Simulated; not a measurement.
## Geometry relaxation of Sn$_{4}$O (part 1 of 2)

The run: geometry relaxation of Sn$_{4}$O (slab, 5 atoms in the cell). Method and program: DFT PBEsol, scalar-relativistic, plane waves, PAW, no spin polarisation.

The structure derives from an entry of the Crystallography Open Database. The input holds or restrains some coordinates. It belongs to a series of runs on one base structure; here: O put at a bridge Sn-Sn site.

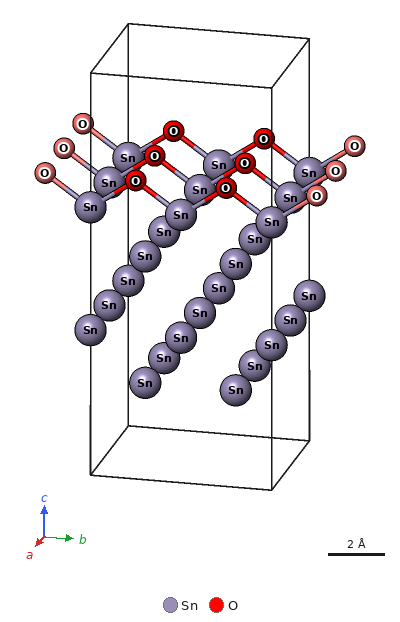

Figure 1. The input geometry (ball-and-stick view of the 2 × 2 repeat of the cell, with the vacuum cut short, seen slightly off an axis; neighbours outside the cell are drawn fainter). An atom can appear more than once, as a periodic image.

### The input
```yaml
crystal:
  lattice:
    - [3.4135078676, 0.0, 0.0]
    - [0.3483379192, 3.3956879504, 0.0]
    - [0.0, 0.0, 25.861735772]
  atoms:
    - { symbol: Sn, position: [0.5, 0.5, 0.3286709011] }
    - { symbol: Sn, position: [0.0, 0.0, 0.4171121904] }
    - { symbol: Sn, position: [0.5, 0.5, 0.5111548528] }
    - { symbol: Sn, position: [0.0, 0.0, 0.5944038012] }
    - { symbol: O, position: [0.0, 0.5, 0.6384843691] }
basis:
  ecutwfc: 420
kpoints:
  mp_grid: { grid: [9, 9, 1] }
hamiltonian:
  xc: pbesol
scf:
  occupations: { method: gaussian, width: 0.1 }
output:
  forces: true
  eigenvalues: true
  write_density: true
  write_potential: true
  elf: true
  volumetric_format: npy
relax:
  adjacent_minimum: "off"
  f_tol: 0.03
  max_steps: 70
  constraints: [{ sites: [0, 1] }]
efield:
  axis: 3
  dipole_correction: true
  ramp_width: 0.04
```

Hardware: 1 thread of Intel Xeon @ 2.50GHz (Skylake/Cascade Lake), 189 GiB of memory available, shared host.

Launch command:
```bash
dft run input.yaml --threads 1 --pin off --max-ram 2560MiB --backend cpu --events-out ev --progress --plain --runs-dir out
```

### Log
```
Engine: dft, x86_64-unknown-linux-gnu
Pseudopotentials: kind: paw
Pseudopotential: Sn, paw, valence charge 14, recommended cutoff 420 eV (normal), Sn.paw
Pseudopotential: O, paw, valence charge 6, recommended cutoff 420 eV (normal), O.paw
Functional definition: PBEsol
  exchange = pbesol_x
  correlation = pbesol_c
Crystal: 5 atoms, lattice volume = 299.769 Å³
Basis set: ecut = 420 eV, 5917 PW (Γ), exchange–correlation on 48×48×360 points (8 copies of the dense FFT grid, shifted against one another)
Bands: 38, of which v1, the nominal top of the filled ones, is band 31 counted from 1 (30 counted from 0)
Symmetry: 2 space group operations
Space group: P2 (ITA 3), of the structure as read, at distance tolerance 6.7e-5 Å
k-points: 41 of 81
Non-local potential: Sn, projectors of the file, l = 0: 2, l = 1: 2, l = 2: 2, l = 3: 2
Non-local potential: O, projectors of the file, l = 0: 2, l = 1: 2, l = 2: 1
PAW form: soft (Blöchl's): semilocal exchange-correlation on the pseudo side does not see the compensation charge
PAW frozen core: Sn, regenerated for the run's functional, and the local potential with it (the file was generated under x = pbe(κ = 0.804, μ = 0.2195149727645171), c = pbe(β = 0.06672455060314922))
PAW frozen core: O, regenerated for the run's functional, and the local potential with it (the file was generated under x = pbe(κ = 0.804, μ = 0.2195149727645171), c = pbe(β = 0.06672455060314922))
PAW one-centre angular grid: Sn, 590 points (default); XC on 64 Gauss nodes
PAW one-centre angular grid: O, 110 points (default); XC on 64 Gauss nodes
Initial density: superposition of atomic densities (neutral atoms: chi_scale 0, normalization atom), corrected by the library's trained network
Initial wavefunctions: pseudopotential atomic-orbital guess
Functional: x = pbesol(κ = 0.804, μ = 0.12345679012345678), c = pbesol(β = 0.046)
SCF iter   1: F=—  HF=-24358.231454 eV  |F-HF|=—  |Δ(HF+E_count)|=         —  Δρ=1.14e-2  dr2=1.50e0  ethr=1.77e-3  p=-0.184 e·Å  D=-1.11e-1 V/Å  ΔV_dip=2.87 eV  dr2_dipole=4.66e-1  V_vac-E_F(+/−)=6.93/4.05 eV  ⟨swp⟩=10.4  Hψ=8166  notcnv=0
efield: sawtooth ramp at fractional position 0.9636 (placed from the atoms, in the widest stretch of the axis that holds none; the zero of the levels goes with the place), width 0.0400; the density the first Hamiltonian is built on has a dipole p = -0.184 e·Å; the dipole correction subtracts the counter field D = -1.11e-1 V/Å, which shifts the + side's vacuum level by +2.87 eV against the − side's; the planar-averaged density in the ramp window peaks in size at 4.3e-6 e/Å³
preconditioner: auto → LDOS  [metal: Δε(μ)=0.013 eV  Ē_g=18.309 eV  σ=0.100 eV  W_gap=0.07  n_scr=52 (ndim 8)  ℏωp=16.9 eV  f_vac=0.570  D(μ)=2.44/eV (n_scr^D=8)  β→1.0]
SCF iter   2: F=—  HF=-24358.174209 eV  |F-HF|=—  |Δ(HF+E_count)|=   5.72e-2  Δρ=8.57e-3  dr2=3.84e-1  ethr=1.77e-3  p=-0.152 e·Å  D=-9.19e-2 V/Å  ΔV_dip=2.38 eV  dr2_dipole=8.78e-2  V_vac-E_F(+/−)=6.48/4.10 eV  ⟨swp⟩=2.0  Hψ=2328  notcnv=0  defer=74
SCF iter   3: F=—  HF=-24358.137852 eV  |F-HF|=—  |Δ(HF+E_count)|=   3.64e-2  Δρ=5.44e-4  dr2=8.83e-4  ethr=6.19e-4  p=-0.162 e·Å  D=-9.81e-2 V/Å  ΔV_dip=2.54 eV  dr2_dipole=3.25e-4  V_vac-E_F(+/−)=6.58/4.04 eV  ⟨swp⟩=2.0  Hψ=2028  notcnv=0  defer=72
SCF iter   4: F=—  HF=-24358.137857 eV  |F-HF|=—  |Δ(HF+E_count)|=   4.42e-6  Δρ=2.07e-4  dr2=2.21e-4  ethr=1.42e-6  p=-0.167 e·Å  D=-1.01e-1 V/Å  ΔV_dip=2.61 eV  dr2_dipole=4.91e-5  V_vac-E_F(+/−)=6.62/4.02 eV  ⟨swp⟩=3.0  Hψ=3364  notcnv=0  defer=67
SCF iter   5: F=—  HF=-24358.137862 eV  |F-HF|=—  |Δ(HF+E_count)|=   5.41e-6  Δρ=9.68e-5  dr2=3.68e-5  ethr=3.56e-7  p=-0.168 e·Å  D=-1.01e-1 V/Å  ΔV_dip=2.62 eV  dr2_dipole=5.65e-7  V_vac-E_F(+/−)=6.62/4.00 eV  ⟨swp⟩=2.0  Hψ=2769  notcnv=0  defer=67
SCF iter   6: F=-24358.137855 eV  HF=-24358.137858 eV  |F-HF|=3.07e-6  |Δ(HF+E_count)|=   4.20e-6  Δρ=2.15e-5  dr2=4.92e-6  ethr=3.63e-8  p=-0.168 e·Å  D=-1.02e-1 V/Å  ΔV_dip=2.63 eV  dr2_dipole=7.11e-7  V_vac-E_F(+/−)=6.63/4.00 eV  ⟨swp⟩=22.2  Hψ=18376  notcnv=0
SCF 1 converged in 6 iterations: F = -24358.137855 eV  dr2 = 4.92e-6
  greatest PAW one-centre occupation: 0.992 electrons in one spin orbital (limit 2), on the Sn atom at site 3 (counted from 0), in its partial waves of l = 2
relax step   1: F+E_penalty+E_count = -24358.13785495 eV  Δ(F+E_penalty+E_count) = +0.000e0 eV  max|allowed force component| = 8.514e-1 eV/Å  Δτ_max = 0.0000 Å  (6 SCF iters, dr2 threshold 2.25e-5 eV, accepted)
Initial density: handed on by an earlier stage of this run
Initial wavefunctions: those handed on with the density
iter 1 solved again at ethr=6.81e-5 eV; its pass at ethr=3.10e-3 eV (dr2=4.22e-2 eV) is discarded
SCF iter   1: F=—  HF=-24358.202989 eV  |F-HF|=—  |Δ(HF+E_count)|=         —  Δρ=4.01e-3  dr2=4.21e-2  ethr=6.81e-5  p=-0.168 e·Å  D=-1.02e-1 V/Å  ΔV_dip=2.63 eV  dr2_dipole=7.09e-3  V_vac-E_F(+/−)=6.57/3.94 eV  ⟨swp⟩=2.0  Hψ=6147  notcnv=0  defer=45
efield: sawtooth ramp at fractional position 0.9636 (handed on by an earlier solve), width 0.0400; the density the first Hamiltonian is built on has a dipole p = -0.168 e·Å; the dipole correction subtracts the counter field D = -1.02e-1 V/Å, which shifts the + side's vacuum level by +2.63 eV against the − side's; the planar-averaged density in the ramp window peaks in size at 1.2e-6 e/Å³
preconditioner: auto → LDOS  [metal: Δε(μ)=0.021 eV  Ē_g=18.393 eV  σ=0.100 eV  W_gap=0.12  n_scr=52 (ndim 8)  ℏωp=16.9 eV  f_vac=0.567  D(μ)=2.86/eV (n_scr^D=10)  β→1.0]
SCF iter   2: F=—  HF=-24358.197920 eV  |F-HF|=—  |Δ(HF+E_count)|=   5.07e-3  Δρ=1.16e-3  dr2=3.53e-3  ethr=6.79e-5  p=-0.161 e·Å  D=-9.73e-2 V/Å  ΔV_dip=2.52 eV  dr2_dipole=3.94e-4  V_vac-E_F(+/−)=6.45/3.93 eV  ⟨swp⟩=2.0  Hψ=2774  notcnv=0  defer=45
SCF iter   3: F=—  HF=-24358.197092 eV  |F-HF|=—  |Δ(HF+E_count)|=   8.28e-4  Δρ=4.76e-4  dr2=8.66e-4  ethr=5.69e-6  p=-0.159 e·Å  D=-9.62e-2 V/Å  ΔV_dip=2.49 eV  dr2_dipole=1.14e-4  V_vac-E_F(+/−)=6.42/3.93 eV  ⟨swp⟩=2.0  Hψ=2820  notcnv=0  defer=50
SCF iter   4: F=—  HF=-24358.196848 eV  |F-HF|=—  |Δ(HF+E_count)|=   2.44e-4  Δρ=9.56e-5  dr2=2.83e-5  ethr=1.40e-6  p=-0.160 e·Å  D=-9.65e-2 V/Å  ΔV_dip=2.50 eV  dr2_dipole=1.37e-7  V_vac-E_F(+/−)=6.42/3.93 eV  ⟨swp⟩=2.0  Hψ=2796  notcnv=0  defer=54
SCF iter   5: F=-24358.196842 eV  HF=-24358.196847 eV  |F-HF|=4.90e-6  |Δ(HF+E_count)|=   9.76e-7  Δρ=3.53e-5  dr2=5.95e-6  ethr=4.57e-8  p=-0.160 e·Å  D=-9.65e-2 V/Å  ΔV_dip=2.50 eV  dr2_dipole=3.11e-7  V_vac-E_F(+/−)=6.42/3.93 eV  ⟨swp⟩=21.3  Hψ=18088  notcnv=0
SCF 2 converged in 5 iterations: F = -24358.196842 eV  dr2 = 5.95e-6
  greatest PAW one-centre occupation: 0.993 electrons in one spin orbital (limit 2), on the Sn atom at site 3 (counted from 0), in its partial waves of l = 2
relax step   2: F+E_penalty+E_count = -24358.19684178 eV  Δ(F+E_penalty+E_count) = -5.899e-2 eV  max|allowed force component| = 8.708e-2 eV/Å  Δτ_max = 0.1122 Å  (5 SCF iters, dr2 threshold 4.53e-5 eV, accepted)
SCF iter   1: F=—  HF=-24358.198129 eV  |F-HF|=—  |Δ(HF+E_count)|=         —  Δρ=1.17e-3  dr2=2.45e-3  ethr=3.42e-5  p=-0.160 e·Å  D=-9.65e-2 V/Å  ΔV_dip=2.50 eV  dr2_dipole=6.50e-5  V_vac-E_F(+/−)=6.43/3.93 eV  ⟨swp⟩=3.0  Hψ=4079  notcnv=0  defer=62
efield: sawtooth ramp at fractional position 0.9636 (handed on by an earlier solve), width 0.0400; the density the first Hamiltonian is built on has a dipole p = -0.160 e·Å; the dipole correction subtracts the counter field D = -9.65e-2 V/Å, which shifts the + side's vacuum level by +2.50 eV against the − side's; the planar-averaged density in the ramp window peaks in size at 1.4e-6 e/Å³
preconditioner: auto → LDOS  [metal: Δε(μ)=0.034 eV  Ē_g=18.391 eV  σ=0.100 eV  W_gap=0.19  n_scr=52 (ndim 8)  ℏωp=16.9 eV  f_vac=0.570  D(μ)=2.88/eV (n_scr^D=10)  β→1.0]
SCF iter   2: F=—  HF=-24358.197607 eV  |F-HF|=—  |Δ(HF+E_count)|=   5.22e-4  Δρ=3.47e-4  dr2=4.22e-4  ethr=3.95e-6  p=-0.156 e·Å  D=-9.41e-2 V/Å  ΔV_dip=2.43 eV  dr2_dipole=1.32e-11  V_vac-E_F(+/−)=6.36/3.93 eV  ⟨swp⟩=2.0  Hψ=2353  notcnv=0  defer=62
SCF iter   3: F=—  HF=-24358.197509 eV  |F-HF|=—  |Δ(HF+E_count)|=   9.87e-5  Δρ=9.14e-5  dr2=3.48e-5  ethr=6.81e-7  p=-0.158 e·Å  D=-9.54e-2 V/Å  ΔV_dip=2.47 eV  dr2_dipole=3.29e-8  V_vac-E_F(+/−)=6.40/3.93 eV  ⟨swp⟩=2.3  Hψ=2802  notcnv=0  defer=62
SCF iter   4: F=—  HF=-24358.197489 eV  |F-HF|=—  |Δ(HF+E_count)|=   2.01e-5  Δρ=1.99e-5  dr2=1.96e-6  ethr=5.61e-8  p=-0.158 e·Å  D=-9.53e-2 V/Å  ΔV_dip=2.47 eV  dr2_dipole=1.28e-7  V_vac-E_F(+/−)=6.39/3.93 eV  ⟨swp⟩=2.7  Hψ=2860  notcnv=0  defer=62
SCF iter   5: F=—  HF=-24358.197489 eV  |F-HF|=—  |Δ(HF+E_count)|=   2.83e-8  Δρ=5.69e-6  dr2=1.49e-7  ethr=3.17e-9  p=-0.158 e·Å  D=-9.53e-2 V/Å  ΔV_dip=2.47 eV  dr2_dipole=1.20e-8  V_vac-E_F(+/−)=6.39/3.93 eV  ⟨swp⟩=2.0  Hψ=2779  notcnv=0  defer=62
iter 6 did not close the SCF: its close was put off until two iterations running show no level that it waits for move by more than its bar (scf_convergence_deferred on its scf_iter line)
SCF iter   6: F=-24358.197489 eV  HF=-24358.197489 eV  |F-HF|=3.14e-9  |Δ(HF+E_count)|=   1.05e-7  Δρ=2.90e-6  dr2=2.90e-8  ethr=1.61e-10  p=-0.158 e·Å  D=-9.53e-2 V/Å  ΔV_dip=2.47 eV  dr2_dipole=1.78e-9  V_vac-E_F(+/−)=6.39/3.93 eV  ⟨swp⟩=18.4  Hψ=13139  notcnv=0
iter 7 did not close the SCF: its close was put off until two iterations running show no level that it waits for move by more than its bar (scf_convergence_deferred on its scf_iter line)
SCF iter   7: F=-24358.197489 eV  HF=-24358.197489 eV  |F-HF|=5.15e-9  |Δ(HF+E_count)|=   1.12e-8  Δρ=4.82e-7  dr2=9.15e-10  ethr=4.68e-11  p=-0.158 e·Å  D=-9.53e-2 V/Å  ΔV_dip=2.47 eV  dr2_dipole=1.13e-10  V_vac-E_F(+/−)=6.39/3.93 eV  ⟨swp⟩=9.5  Hψ=10956  notcnv=0
SCF iter   8: F=-24358.197489 eV  HF=-24358.197489 eV  |F-HF|=2.55e-10  |Δ(HF+E_count)|=   5.51e-9  Δρ=1.45e-7  dr2=9.60e-11  ethr=1.48e-12  p=-0.158 e·Å  D=-9.53e-2 V/Å  ΔV_dip=2.47 eV  dr2_dipole=7.29e-14  V_vac-E_F(+/−)=6.39/3.93 eV  ⟨swp⟩=7.6  Hψ=9699  notcnv=0
SCF 3 converged in 8 iterations: F = -24358.197489 eV  dr2 = 9.60e-11
relax step   3: F+E_penalty+E_count = -24358.19748870 eV  Δ(F+E_penalty+E_count) = -6.469e-4 eV  max|allowed force component| = 3.962e-3 eV/Å  Δτ_max = 0.0260 Å  (8 SCF iters, accepted)
```

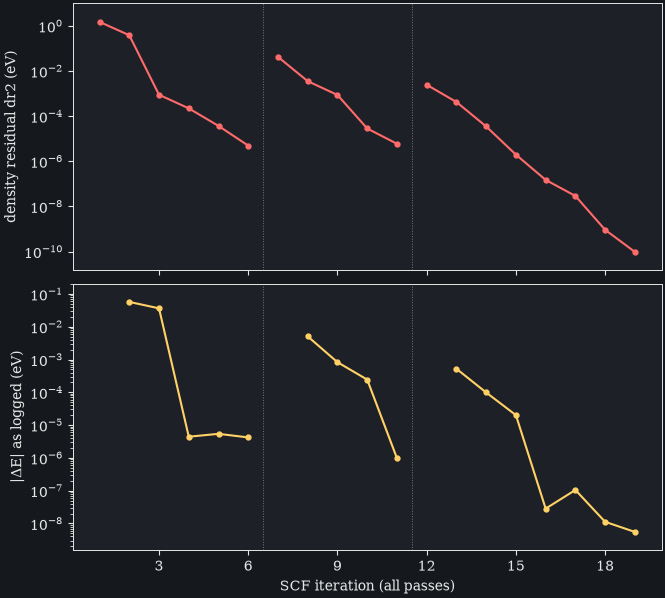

Figure 2. Convergence of the self-consistent field: density residual dr2 and size of the energy change against the SCF iteration. The dotted lines part the SCF passes of the relaxation: geometry steps, rejected trials and re-solves on a re-selected basis. The passes take 6, 5 and 8 iterations.

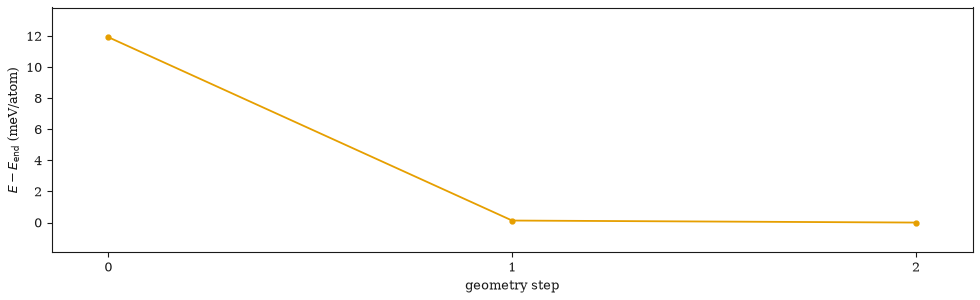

Figure 3. Progress of the restrained relaxation, step by step (the first geometry is step 0 here and step 1 in the log).

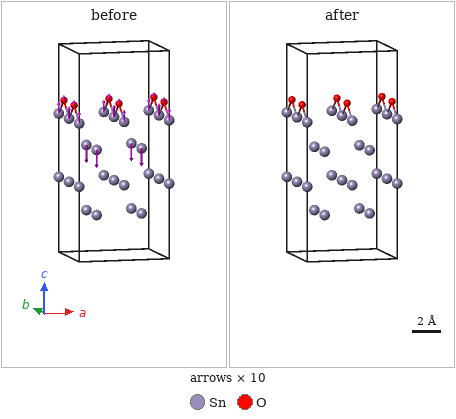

Figure 4. Before (left) and after (right) the restrained relaxation, at one scale (ball-and-stick view of the 2 × 2 repeat of the cell, with the vacuum cut short, seen slightly off an axis). The pink arrows give the displacements, magnified 10 times. The atom that moves furthest is Sn3 (0.13 Å). By element the largest moves are Sn 0.13 Å, O 0.04 Å. The cell doesn't change. Among the contacts that change: Sn4–O5 2.052 → 2.025 Å. Among the angles that change: O5–Sn4–O5 112.5° → 114.9°, Sn4–O5–Sn4 112.5° → 114.9°. After 2 geometry steps the energy has fallen by 11.9 meV per atom. Largest force component left free by the constraints: 0.85 eV/Å at the start, 0.004 eV/Å at the end. (Atoms are counted from 1 in the order of the input.)

Cost: the PBEsol relaxation behind this (5 atoms in its input) took 6.1 min (wall time) on one thread of Intel Xeon at 2.5 GHz (Skylake/Cascade Lake). The machine was shared with other jobs. The program was a development build.
